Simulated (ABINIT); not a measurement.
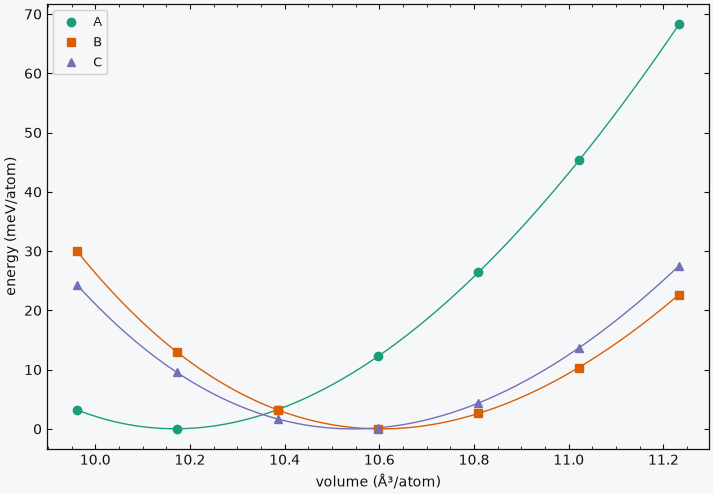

Plotted: energy against volume, with one curve for each functional, for Ni (space group Im-3m). The labels are replaced by letters. In alphabetical order the cases are: LDA; PBEsol; r2SCAN.

Computed with ABINIT 10.8.3: plane-wave DFT, collinear spins; energies at scaled volumes of the given cell, shape and fractions fixed, counted from the fit's minimum, third-order Birch-Murnaghan fit. All runs: collinear spin.

- occupations: Fermi–Dirac
- smearing width: 0.05 eV

Which letter stands for which functional?

A: LDA; B: r2SCAN; C: PBEsol.

Keep in mind: coarse k mesh (r2SCAN); pressures at fixed basis lie under the slope of the energies.

Time and hardware: 3 timed runs behind this took 4.6 to 6.1 min of wall time each, on 1 to 4 threads or MPI ranks of Arm Neoverse V1 or Intel Xeon Platinum 8488C (Sapphire Rapids). The hosts were shared, so the times are rough.
